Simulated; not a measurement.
NbAs₂: several calculations on one system

**1. Relaxation**

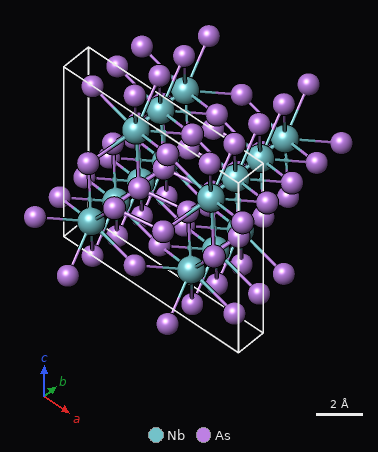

This is the input geometry for a relaxation of crystalline NbAs₂ (set up in C2/m). A ball-and-stick model of the conventional cell (2 times the calculation's cell), repeated 1 × 3 × 1 with one cell outlined, seen slightly off an axis. Lengths and directions refer to the drawn axes.

Theory: DFT PBE, scalar-relativistic, plane waves, PAW.

Input file:
```yaml
crystal:
  lattice:
    - [4.684, -1.698, 0.0]
    - [4.684, 1.698, 0.0]
    - [-3.83093, 0.0, 6.79326]
  atoms:
    - { symbol: Nb, position: [0.1574, 0.1574, 0.1965] }
    - { symbol: Nb, position: [0.8426, 0.8426, 0.8035] }
    - { symbol: As, position: [0.4059, 0.4059, 0.1084] }
    - { symbol: As, position: [0.5941, 0.5941, 0.8916] }
    - { symbol: As, position: [0.86, 0.86, 0.472] }
    - { symbol: As, position: [0.14, 0.14, 0.528] }
basis:
  ecutwfc: 420
kpoints:
  mp_grid: { grid: [12, 12, 6] }
hamiltonian:
  xc: pbe
scf:
  occupations: { method: gaussian, width: 0.1 }
output:
  forces: true
  stress: true
  eigenvalues: true
  write_density: true
  write_potential: true
  elf: true
  volumetric_format: npy
relax:
  adjacent_minimum: "off"
  f_tol: 0.005
  max_steps: 80
  cell: { stress_tol: 0.05 }
```

Launched with:
```bash
dft run input.yaml --threads 1 --pin off --max-ram 2560MiB --backend cpu --events-out ev --progress --plain --runs-dir out
```

Question: What does the optimiser find from here?

Answer: Over 3 accepted moves (5 points after the start) the energy falls by 3.5 meV per atom. Largest force component: 0.13 eV/Å at the start, 0.0024 eV/Å at the end. Pressure: 2.69 GPa at the start and 0.00 GPa at the end. The line search rejected the trial step at point 1 of the run, counted from 0. The SCF was repeated once at an unchanged geometry on a basis and grid sized afresh for the cell, which shifted the energy by 0.1 meV per atom at most. The largest moves relative to the cell, 0.012 Å, are those of As5 and As6. As5 goes along [−3 0 −1]. By element the largest moves are As 0.012 Å, Nb 0.005 Å. The volume changes by +2.1 %, with a 9.368 → 9.435 Å (+0.7 %), b 3.396 → 3.411 Å (+0.4 %), c 7.799 → 7.868 Å (+0.9 %). Near-neighbour distances that change, for instance: As5–As6 2.438 → 2.479 Å, Nb1–As3 2.732 → 2.755 Å, Nb1–As6 2.669 → 2.692 Å, Nb1–As3 (another image) 2.705 → 2.721 Å. The space group stays C2/m (No. 12).

After the run, drawn alike:

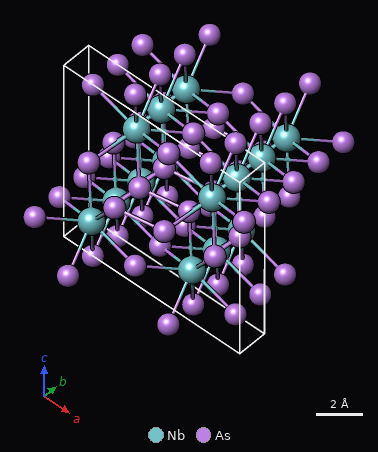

**2. Relaxation**

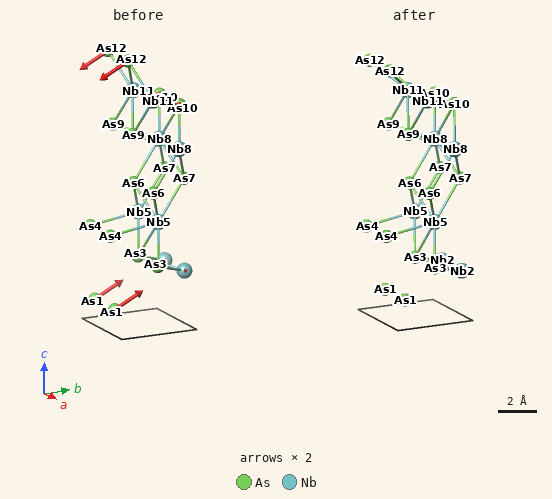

The structure of a slab of composition NbAs2 (cut from the C2/m phase) before (left) and after (right) a relaxation, at one scale. The red arrows give the displacements, 2 times their true length.

A ball-and-stick model of the 2 × 1 repeat of the cell, outlined in the plane, without the vacuum, seen slightly off an axis.

Case: (0 0 1) slab, atoms relaxed. The slab is the (0 0 1) face of NbAs2.

The calculation used DFT PBE, scalar-relativistic, plane waves, PAW.

The input:
```yaml
crystal:
  lattice:
    - [3.4105066135, 0.0, 0.0]
    - [-1.7052533067, 4.717421721, 0.0]
    - [0.0, 0.0, 28.3178778748]
  atoms:
    - { symbol: As, position: [0.0749402875, 0.1498805749, 0.2648503547] }
    - { symbol: Nb, position: [0.4860678903, 0.9721357806, 0.3315744969] }
    - { symbol: As, position: [0.7708524338, 0.5417048675, 0.353117967] }
    - { symbol: As, position: [0.0479369305, 0.095873861, 0.404830966] }
    - { symbol: Nb, position: [0.332721474, 0.665442948, 0.426374436] }
    - { symbol: As, position: [0.7438490768, 0.4876981537, 0.4930985783] }
    - { symbol: As, position: [0.4843349696, 0.9686699392, 0.5069014217] }
    - { symbol: Nb, position: [0.8954625724, 0.7909251449, 0.573625564] }
    - { symbol: As, position: [0.1802471159, 0.3604942318, 0.595169034] }
    - { symbol: As, position: [0.4573316127, 0.9146632253, 0.646882033] }
    - { symbol: Nb, position: [0.7421161561, 0.4842323123, 0.6684255031] }
    - { symbol: As, position: [0.153243759, 0.3064875179, 0.7351496453] }
basis:
  ecutwfc: 420
kpoints:
  mp_grid: { grid: [11, 8, 1] }
hamiltonian:
  xc: pbe
scf:
  occupations: { method: gaussian, width: 0.1 }
output:
  forces: true
  eigenvalues: true
  write_density: true
  write_potential: true
  elf: true
  volumetric_format: npy
relax:
  adjacent_minimum: "off"
  f_tol: 0.02
  max_steps: 60
efield:
  axis: 3
  dipole_correction: true
  ramp_width: 0.04
```

Run as
```bash
dft run input.yaml --threads 1 --pin off --max-ram 2560MiB --backend cpu --events-out ev --progress --plain --runs-dir out
```

Question: Summarise the run.

Answer: The largest moves relative to the layer's centre, 0.93 Å, are those of As1 and As12. As12 goes at 59° to the normal (−c side). Largest moves by element: As 0.93 Å, Nb 0.08 Å. The cell doesn't change. Some distances before and after: As10–As12 3.546 → 2.818 Å, As3–Nb5 2.748 → 2.794 Å, Nb2–Nb5 3.050 → 3.093 Å, As10–Nb11 2.755 → 2.726 Å. Over 7 accepted moves (8 points after the start) the energy falls by 0.603 eV per cell of the calculation. Largest force component: 0.59 eV/Å at the start, 0.0089 eV/Å at the end. The line search rejected the trial step at point 6 of the run, counted from 0.

**3. A change**

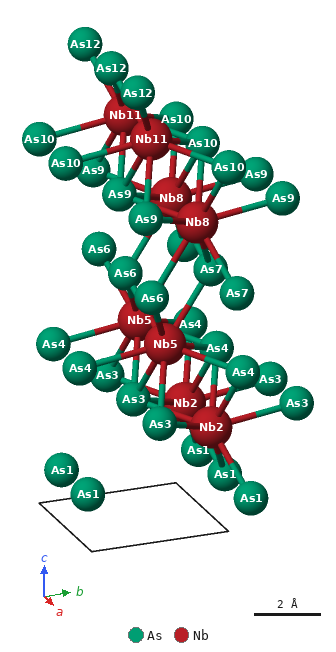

This is a (0 0 1) slab of NbAs$_{2}$ as cut from the relaxed bulk. A ball-and-stick model of the 2 × 1 repeat of the cell, outlined in the plane, without the vacuum, seen slightly off an axis.

Theory: DFT PBE, scalar-relativistic, plane waves, PAW. Settings: plane-wave cutoff 420 eV; occupations gaussian; smearing width 0.1 eV; no spin polarisation. The k-mesh is chosen for each cell (11×8×5, 11×8×1).

Change: The atoms of the slab are relaxed at the bulk's in-plane cell.

**What is the effect?**

The surface energy (mean of the two faces) falls from 1.68 to 1.38 J/m². The top spacing, between the As and Nb planes, goes from 1.89 to 1.40 Å (−26.1 %), the bottom one (As to Nb) from 1.89 to 1.40 Å (−26.1 %). The cell doesn't change. The largest moves relative to the layer's centre, 0.93 Å, are those of As1 and As12. As12 goes at 59° to the normal (−c side). Largest moves by element: As 0.93 Å, Nb 0.08 Å. Among the bonded contacts that change: As–Nb 2.750 → 2.726 to 2.794 Å, As–Nb 2.680 → 2.669 to 2.701 Å, As–As 2.479 → 2.496 Å.

The changed structure in the same view:

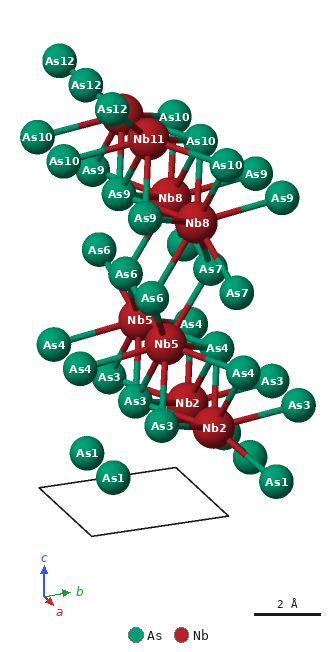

Wall times, where recorded: PBE single point (2 runs, 6 to 12 atoms), 59 s to 5.1 min each; PBE relaxation (12 atoms), 45 min. They ran on one thread of Intel Xeon Platinum 8375C (Ice Lake). Each time covers all that its run computed. The hosts were shared, and the program was a development build.
